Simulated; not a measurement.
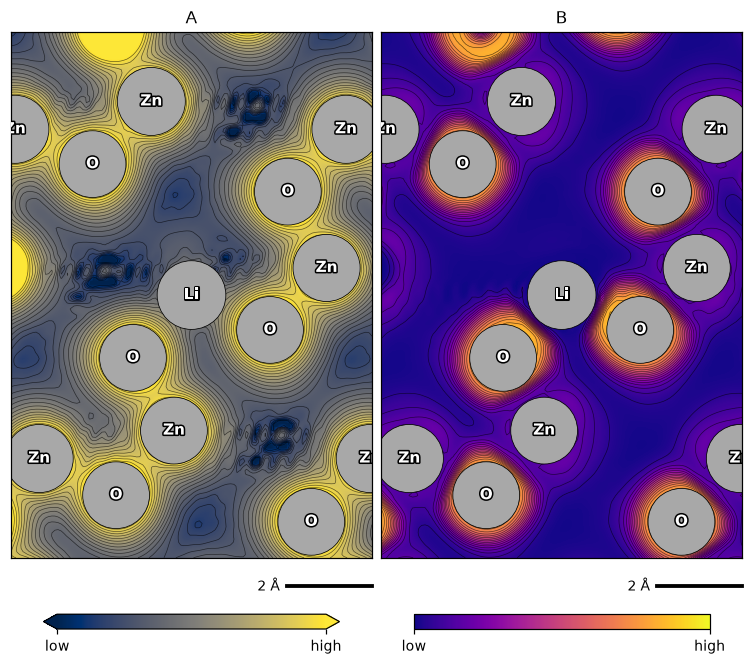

LiZn17O18 (cell with a defect): 2 fields on the (11̄0) plane of the calculation cell, with unlabelled colour scales. Grey discs cover the atomic cores.

The program warned that a starting moment wasn't kept; spin-polarised, but the moments vanished.

The calculation used an electronic-structure code, DFT PBE, scalar-relativistic, plane waves, PAW.

```
Li Zn O
1.0
     0.00000   -5.68007   -5.29318
    -4.91908    2.84003   -5.29318
     4.91908    2.84003   -5.29318
Li Zn O
1 17 18
Cartesian
  0.0000 -1.8934 -2.6222
  -1.6323 0.9146 -2.6544
  -1.6712 0.9563 -7.9476
  1.6712 0.9563 -7.9476
  1.6323 0.9146 -2.6544
  -3.3035 -1.8710 -7.9476
  0.0000 -1.8933 -7.9350
  0.0000 3.7867 -7.9688
  3.3035 -1.8710 -7.9476
  -1.6311 -0.9516 -5.2469
  -3.3030 1.8797 -5.3104
  1.6311 -0.9516 -5.2469
  0.0000 1.9207 -10.6035
  0.0000 1.8905 -5.3010
  0.0000 -3.7767 -5.2469
  -1.6421 -0.9452 -10.5941
  3.3030 1.8797 -5.3104
  1.6421 -0.9452 -10.5941
  0.0000 3.7867 -11.1955
  3.2817 -1.8905 -11.2217
  -1.6383 0.9433 -5.9285
  1.6383 0.9433 -5.9285
  -3.2817 -1.8905 -11.2217
  1.6434 0.9472 -11.2217
  0.0000 -1.8934 -5.9365
  0.0000 -1.8933 -11.2338
  -1.6434 0.9472 -11.2217
  3.2698 1.8989 -8.5725
  1.6503 -0.9406 -13.8634
  -3.2698 1.8989 -8.5725
  0.0000 1.8812 -8.5702
  0.0000 -3.7829 -8.5795
  0.0000 1.8823 -13.8657
  -1.6364 -0.9486 -8.5796
  -1.6503 -0.9406 -13.8634
  1.6364 -0.9486 -8.5796
```

> Which field does each panel show? The fields are: electron localisation function and valence pseudo-density.

Panel A: valence pseudo-density. Panel B: electron localisation function. From the grid: Zn–O (1.96 Å): ρ at the midpoint is about 0.62 e/Å³; the ELF peaks at about 0.80 in the valence shell of O, 0.6 Å from its nucleus, and is about 0.25 at the midpoint: no shared electron pair shows on this line. Li–O (2.01 Å): ρ is about 0.33 e/Å³ halfway; the ELF peaks at about 0.90 in the valence shell of O, 0.6 Å from its nucleus, and is about 0.60 at the midpoint.

Time and hardware: the PBE relaxation behind this (36 atoms in its input) needed 61 s of wall time on 8 threads of Arm Neoverse V1, with a peak memory of 1.9 GiB. The command was `dft run input.yaml --threads 8 --pin off --max-ram 16384MiB --backend cpu --events-out ev --progress --plain --runs-dir out`. The host was shared with other jobs. The program was a development build.
